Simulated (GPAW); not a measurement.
# Bi2Se3 (Paraguanajuatite) (R-3m) in GPAW: notebook

The runs below take Bi2Se3 (Paraguanajuatite) through band structure, equation of state, with LDA.

All numbers are computed with GPAW 26.7.0; they aren't measurements. Logs are shortened: lines on timing, memory, paths and dates and some standing lists are left out, and cuts for length are marked. The log counts tension as positive stress, the text compression.

## (1) The crystal as given

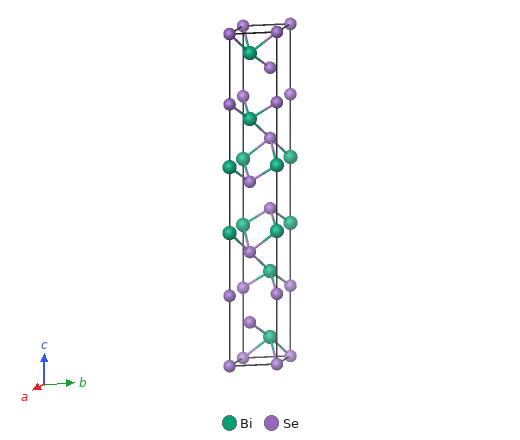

The structure, seen slightly off an axis (bismuth teal, selenium purple).

## (2) Band structure, LDA

run.py

```python
from ase import Atoms
from ase.dft.bandgap import bandgap
from ase.io import write
from ase.units import GPa
from ase.parallel import parprint
from gpaw import GPAW, PW

atoms = Atoms(['Bi', 'Bi', 'Se', 'Se', 'Se'],
              cell=[[2.0715, 1.1959810826, 9.5453333333],
                    [-2.0715, 1.1959810826, 9.5453333333],
                    [0.0, -2.3919621653, 9.5453333333]],
              scaled_positions=[[0.5992, 0.5992, 0.5992],
                                [0.4008, 0.4008, 0.4008],
                                [0.7883, 0.7883, 0.7883],
                                [0.2117, 0.2117, 0.2117],
                                [0.0, 0.0, 0.0]],
              pbc=True)

calc = GPAW(mode=PW(600),
            xc='LDA',
            kpts={'size': (5, 5, 5), 'gamma': True},
            occupations={'name': 'fermi-dirac', 'width': 0.05},
            nbands=39,
            convergence={'density': 1e-05, 'energy': 1e-05},
            maxiter=150,
            txt='gpaw.txt')
atoms.calc = calc
energy = atoms.get_potential_energy()
forces = atoms.get_forces()
stress = atoms.get_stress()
calc.write('gs.gpw')
write('result.traj', atoms)
parprint(f'Energy: {energy:.6f} eV')
parprint('Forces (eV/A):')
parprint(forces.round(4))
parprint('Stress (GPa):', (stress / GPa).round(3))
parprint('Fermi level:', round(calc.get_fermi_level(), 4), 'eV')
parprint(f'Gap: {bandgap(calc)[0]:.4f} eV, direct: {bandgap(calc, direct=True)[0]:.4f} eV')

path = atoms.cell.bandpath('GLB1,BZGX,QFP1Z,LP', npoints=80, eps=1e-4)
bs_calc = calc.fixed_density(kpts=path, symmetry='off', nbands=64,
                             convergence={'bands': 'CBM+6.0', 'eigenstates': 1e-6}, txt='bands.txt')
bs = bs_calc.band_structure()
bs.write('bs.json')
parprint(f'Gap on the path: {bandgap(bs_calc)[0]:.4f} eV')
```

Potentials or basis: the program's PAW data sets (release 1.2.1) made for this functional, pw.

Launch:

```sh
> OMP_NUM_THREADS=1 mpirun -n 4 gpaw python run.py
```

gpaw.txt:

```text
__  _  _
 | _ |_)|_||  |
 |__||  | ||/\| - 26.7.0

Input parameters:
  mode=PW(ecut=600.0),
  convergence={'density': 1e-05, 'energy': 1e-05},
  kpts=MonkhorstPack(size=(5, 5, 5), gamma=True),
  maxiter=150,
  nbands=39,
  occupations=Occupations(name='fermi-dirac', width=0.05),
  xc=XC(name='LDA')

Diagonalizing LCAO Hamiltonian
Converting LCAO to pw mode

       Se

       Bi

       Bi

       Se

       Se

Atoms  # Å, Bohr magnetons
|   | symbol |         x |         y |         z |    initial magnetic moments |
|---|--------|-----------|-----------|-----------|-----------------------------|
| 0 |     Bi | -0.000000 | -0.000000 | 17.158691 | ( 0.0000,  0.0000,  0.0000) |
| 1 |     Bi | -0.000000 | -0.000000 | 11.477309 | ( 0.0000,  0.0000,  0.0000) |
| 2 |     Se | -0.000000 | -0.000000 | 22.573759 | ( 0.0000,  0.0000,  0.0000) |
| 3 |     Se | -0.000000 | -0.000000 |  6.062241 | ( 0.0000,  0.0000,  0.0000) |
| 4 |     Se |  0.000000 |  0.000000 |  0.000000 | ( 0.0000,  0.0000,  0.0000) |

Unit cell  # Å
| periodic |         x |         y |        z |  lengths |    angles |
|----------|-----------|-----------|----------|----------|-----------|
|      yes |  2.071500 |  1.195981 | 9.545333 | 9.840471 | 24.304273 |
|      yes | -2.071500 |  1.195981 | 9.545333 | 9.840471 | 24.304273 |
|      yes |  0.000000 | -2.391962 | 9.545333 | 9.840471 | 24.304273 |

Number of symmetries: 12
Symmetry operations  # r_c * U_cc + t_c -> r_c
|    | kind |            matrix            |
|----|------|------------------------------|
|  0 |  E   |  1, 0, 0,  0, 1, 0,  0, 0, 1 |
|  1 |  σ   |  1, 0, 0,  0, 0, 1,  0, 1, 0 |
|  2 |  σ   |  0, 1, 0,  1, 0, 0,  0, 0, 1 |
|  3 |  C3  |  0, 1, 0,  0, 0, 1,  1, 0, 0 |
|  4 |  C3  |  0, 0, 1,  1, 0, 0,  0, 1, 0 |
|  5 |  σ   |  0, 0, 1,  0, 1, 0,  1, 0, 0 |
|  6 |  C2  |  0, 0,-1,  0,-1, 0, -1, 0, 0 |
|  7 |  S6  |  0, 0,-1, -1, 0, 0,  0,-1, 0 |
|  8 |  S6  |  0,-1, 0,  0, 0,-1, -1, 0, 0 |
|  9 |  C2  |  0,-1, 0, -1, 0, 0,  0, 0,-1 |
| 10 |  C2  | -1, 0, 0,  0, 0,-1,  0,-1, 0 |
| 11 |  i   | -1, 0, 0,  0,-1, 0,  0, 0,-1 |

BZ-sampling:
  Number of BZ points: 125
  Number of IBZ points: 19

  Monkhorst-Pack size: [5, 5, 5]
  Monkhorst-Pack shift: [0, 0, 0]

K-points  # in reciprocal-cell coordinates
|     |                                coordinates |     weight |
|-----|--------------------------------------------|------------|
|   0 | (  0.00000000,   0.00000000,   0.00000000) | 0.00800000 |
|   1 | (  0.20000000,   0.00000000,  -0.20000000) | 0.04800000 |
|   2 | (  0.20000000,   0.00000000,   0.00000000) | 0.04800000 |
|   3 | (  0.20000000,   0.20000000,  -0.20000000) | 0.04800000 |
|   4 | (  0.20000000,   0.20000000,   0.00000000) | 0.04800000 |
|   5 | (  0.20000000,   0.20000000,   0.20000000) | 0.01600000 |
|   6 | (  0.40000000,  -0.20000000,  -0.20000000) | 0.04800000 |
|   7 | (  0.40000000,   0.00000000,  -0.40000000) | 0.04800000 |
|   8 | (  0.40000000,   0.00000000,  -0.20000000) | 0.09600000 |
|   9 | (  0.40000000,   0.00000000,   0.00000000) | 0.04800000 |
| ... |                                            |            |
|  18 | (  0.40000000,   0.40000000,   0.40000000) | 0.01600000 |

Plane wave coefficients: 4756
Cutoff: 600.0 eV

Spin-components: 1 (collinear spins)
Bands:           39
Projectors:      27
Spin-degeneracy: 2
Datatype:        complex128

Parallelization:
  kpt:    4
  domain: 1
  band:   1

Density:
  Valence electrons: 48.0
  Components: 1
  Grid points: [56 56 56]
  Charge: 0.0  # |e|

Potential:
  Grid points: [56 56 56]

species:
  Bi:
    name:    Bismuth
    Z:       83.0
    valence: 15
    core:    68
    charge:  0.0  # [|e|]
    compensation charges:
      type: gauss
      rc: 0.38  # [Å]
      lmax: 2
    cutoffs:
      filter: 2.23  # [Å]
      core: 2.33  # [Å]
    projectors
    | kind |    occ | energy [eV] | rcut [Å] |
    |------|--------|-------------|----------|
    |   6s |  2.000 |     -14.665 |    1.286 |
    |   6p |  3.000 |      -4.777 |    1.275 |
    |   5d | 10.000 |     -27.225 |    1.349 |
    |    s |        |      12.546 |    1.286 |
    |    p |        |      22.434 |    1.275 |
    |    d |        |      -0.013 |    1.349 |

    Using partial waves for Bi as LCAO basis

  Se:
    name:    Selenium
    Z:       34.0
    valence: 6
    core:    28
    charge:  0.0  # [|e|]
    compensation charges:
      type: gauss
      rc: 0.27  # [Å]
      lmax: 2
    cutoffs:
      filter: 1.77  # [Å]
      core: 2.67  # [Å]
    projectors
    | kind |    occ | energy [eV] | rcut [Å] |
    |------|--------|-------------|----------|
    |   4s |  2.000 |     -17.472 |    0.847 |
    |   4p |  4.000 |      -6.656 |    1.005 |
    |    s |        |       9.739 |    0.847 |
    |    p |        |      20.555 |    1.005 |
    |    d |        |       0.000 |    0.847 |

    Using partial waves for Se as LCAO basis

Reference energy: -1367128.216271  # eV

eigensolver:
  PPCG
  Converge bands: occupied
  niter=2

density mixing:
  MSR1-Mixer
  Pratt-step length: 0.05
  Maximum mixing coefficient: 0.75
  Old densities: 10
  SVD Regularization: 0.005
  Good broyden scale: 1.0
  Trust region scale: 1.0
  Backstep threshold: 4.0
  History deletion threshold: 6.0
  Fourier metric: weight=20.0, sigma=0.015

occupation numbers:
  Fermi-Dirac:
    width: 0.0500  # eV

poisson solver:
  ecut: 4800.0  # eV

xc functional:
  name: None

convergence criteria:
- Maximum integral of absolute [dens]ity change: 1e-05 electrons / valence electron
- Maximum [total energy] change in last 3 cyles: 1e-05 eV / valence electron
- Maximum integral of absolute [eigenst]ate change: 4e-08 eV^2 / valence electron
maximum number of iterations: 150

SCF iterations
|iter     | |      energy | eigst |  dens |
|---------|-|-------------|-------|-------|
|iter:   1| |  -25.683177 | +0.05 |       |
|iter:   2| |  -25.566749 | -1.96 | -1.19 |
|iter:   3| |  -25.194250 | -2.41 | -1.26 |
|iter:   4| |  -25.084397 | -3.21 | -1.57 |
|iter:   5| |  -25.074385 | -3.81 | -1.94 |
|iter:   6| |  -25.073455 | -4.30 | -2.30 |
|iter:   7| |  -25.073557 | -5.40 | -3.39 |
|iter:   8| |  -25.073592c| -5.83 | -3.85 |
|iter:   9| |  -25.073594c| -6.60 | -4.32 |
|iter:  10| |  -25.073594c| -8.06c| -4.76 |
|iter:  11| |  -25.073594c| -8.40c| -5.53c|

Converged in 11 steps
Energy contributions relative to reference atoms: (reference = -1367128.216271)

Energy contributions:
  Kinetic:          54.434945
  Coulomb:         -52.865876
  Zero:             -2.830838
  External:          0.000000
  Xc:              -23.811279
  Entropy:          -0.001092
  Spinorbit:         0.000000
  ----------------------------
  Free energy:     -25.074141
  Extrapolated:    -25.073594

dipole moment: (0.000000, 0.000000, -105.723271)  # |e|*Ang

Fermi level: 5.611
Eigenvalues  # (at kpt = [0.000, 0.000, 0.000])
| band index |      eig [eV] | occ [0-2] |
|------------|---------------|-----------|
|          0 |       -17.593 |     2.000 |
|        ... |               |           |
|         16 |         3.442 |     2.000 |
|         17 |         3.686 |     2.000 |
|         18 |         3.686 |     2.000 |
|         19 |         3.692 |     2.000 |
|         20 |         3.692 |     2.000 |
|         21 |         4.378 |     2.000 |
|         22 |         4.378 |     2.000 |
|         23 |         5.566 |     1.423 |
|         24 |         5.654 |     0.594 |
|         25 |         6.883 |     0.000 |
|         26 |         6.883 |     0.000 |
|         27 |         7.605 |     0.000 |
|         28 |         8.206 |     0.000 |
|         29 |         8.206 |     0.000 |
|         30 |        11.354 |     0.000 |
|         31 |        12.498 |     0.000 |
|        ... |               |           |
|         38 |        14.234 |     0.000 |

Gap: 0.088 eV
Transition (v -> c):
  (s=0, k=0, n=23, [0.00, 0.00, 0.00]) -> (s=0, k=0, n=24, [0.00, 0.00, 0.00])
No difference between direct/indirect transitions

Forces  # eV/Ang
|        x |        y |        z |
|----------|----------|----------|
|  0.00000 | -0.00000 |  0.16869 |  # Bi   0
|  0.00000 |  0.00000 | -0.16869 |  # Bi   1
|  0.00000 | -0.00000 |  0.00714 |  # Se   2
|  0.00000 |  0.00000 | -0.00714 |  # Se   3
| -0.00000 |  0.00000 |  0.00000 |  # Se   4

Stress tensor  # eV/Ang^3
|         x |         y |         z |
|-----------|-----------|-----------|
|  0.012172 | -0.000000 | -0.000000 |
| -0.000000 |  0.012172 |  0.000000 |
| -0.000000 |  0.000000 |  0.012865 |

# Writing to gs.gpw (mode='')
```

Run time: 2.2 min. Hardware: 4 MPI ranks of Intel Xeon 6975P-C (Granite Rapids), shared host; peak memory 0.66 GiB.

What came out:

* Free energy: -25.0741 eV
* Pressure: -2.0 GPa
* Largest force: 0.169 eV/Å
* Band gap on the k mesh: 0.09 eV, direct
* Band gap along the path: 0.09 eV, direct

Forces in eV/Å, atoms in the order of the input:
```
Bi   0.000  0.000  0.169
Bi   0.000  0.000 -0.169
Se   0.000  0.000  0.007
Se   0.000  0.000 -0.007
Se   0.000  0.000  0.000
```

Levels at the corners of the path, in eV from the valence-band top:
```
point  band 22  band 23  band 24  band 25  band 26  band 27
    Γ    -1.19    -1.19     0.00     0.09     1.32     1.32
    L    -2.16    -1.22    -0.55     0.73     1.85     2.86
   B1    -1.89    -1.06    -0.70     1.56     2.14     2.78
    B    -1.89    -1.06    -0.70     1.56     2.14     2.78
    Z    -1.35    -1.35    -0.50     0.55     1.63     1.63
    Γ    -1.19    -1.19     0.00     0.09     1.32     1.32
    X    -1.75    -1.23    -0.68     1.57     2.43     2.53
    Q    -1.75    -1.23    -0.68     1.57     2.43     2.53
    F    -1.90    -1.62    -1.00     1.24     1.88     2.53
   P1    -1.50    -1.41    -1.15     1.22     1.95     2.29
    Z    -1.35    -1.35    -0.50     0.55     1.63     1.63
    L    -2.16    -1.22    -0.55     0.73     1.85     2.86
    P    -1.50    -1.41    -1.15     1.22     1.95     2.29
```

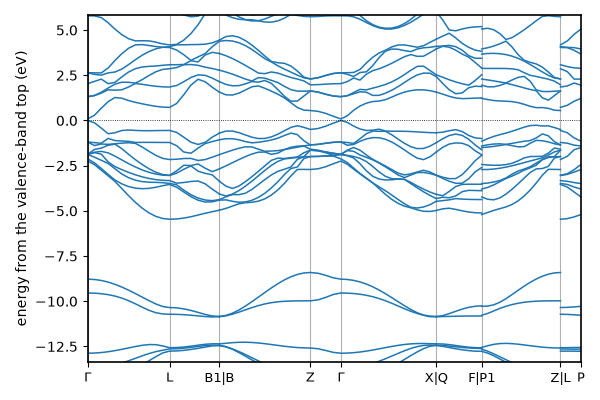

Bands along the path. Deeper bands lie below the picture.

Caveat: spin-orbit coupling is left out, which moves the levels of the heavy elements; the program warned that so skewed a cell can give wrong results.

## (3) Equation of state, LDA

run.py

```python
from ase import Atoms
from ase.eos import EquationOfState
from ase.io import Trajectory
from ase.units import GPa
from ase.parallel import parprint
from gpaw import GPAW, PW

atoms = Atoms(['Bi', 'Bi', 'Se', 'Se', 'Se'],
              cell=[[2.0715, 1.1959810826, 9.5453333333],
                    [-2.0715, 1.1959810826, 9.5453333333],
                    [0.0, -2.3919621653, 9.5453333333]],
              scaled_positions=[[0.5992, 0.5992, 0.5992],
                                [0.4008, 0.4008, 0.4008],
                                [0.7883, 0.7883, 0.7883],
                                [0.2117, 0.2117, 0.2117],
                                [0.0, 0.0, 0.0]],
              pbc=True)

traj = Trajectory('eos.traj', 'w')
volumes, energies = [], []
for x in [0.94, 0.96, 0.98, 1.0, 1.02, 1.04, 1.06]:
    a = atoms.copy()
    a.set_cell(atoms.cell * x**(1 / 3), scale_atoms=True)
    calc = GPAW(mode=PW(600),
                xc='LDA',
                kpts={'size': (5, 5, 5), 'gamma': True},
                occupations={'name': 'fermi-dirac', 'width': 0.05},
                nbands=39,
                convergence={'density': 1e-05, 'energy': 1e-05},
                maxiter=150,
                txt=f'eos-{x:.2f}.txt')
    a.calc = calc
    energies.append(a.get_potential_energy(force_consistent=True))
    volumes.append(a.get_volume())
    p = -a.get_stress()[:3].mean() / GPa
    calc.write(f'eos-{x:.2f}.gpw')
    traj.write(a)
    parprint(f'{x:.2f} {volumes[-1]:10.4f} A^3 {energies[-1]:14.6f} eV {p:9.3f} GPa', flush=True)

v0, e0, B = EquationOfState(volumes, energies, eos='birchmurnaghan').fit()
parprint(f'V0 = {v0:.4f} A^3, E0 = {e0:.6f} eV, B0 = {B / GPa:.2f} GPa')
```

Potentials or basis: the program's PAW data sets (release 1.2.1) made for this functional, pw.

Launch:

```sh
> OMP_NUM_THREADS=1 mpirun -n 4 gpaw python run.py
```

It took 8.8 min on 4 MPI ranks of Arm Neoverse V1, shared host; peak memory 0.94 GiB.

The run converged. Its results:

- Equilibrium volume: 27.51 Å³/atom
- Bulk modulus at fixed shape and positions: 68 GPa
- Pressure derivative of the bulk modulus: 4.5

Energy against volume, from the lowest point:
```tsv
volume (Å³/atom)	energy (meV/atom)
26.675	5.17
27.243	0.00
27.810	0.09
28.378	4.87
28.946	13.84
29.513	26.57
30.081	42.63
```

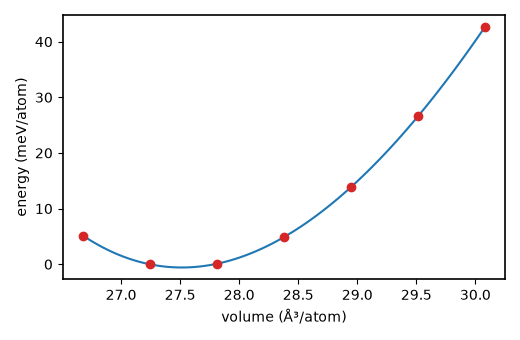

E(V) and its fit.

Caveat: the cell was scaled at fixed shape and fractional positions, which overstates the stiffness of a crystal with free parameters, most of all of layers and chains; spin-orbit coupling is left out, which moves the levels of the heavy elements; the program warned that so skewed a cell can give wrong results.
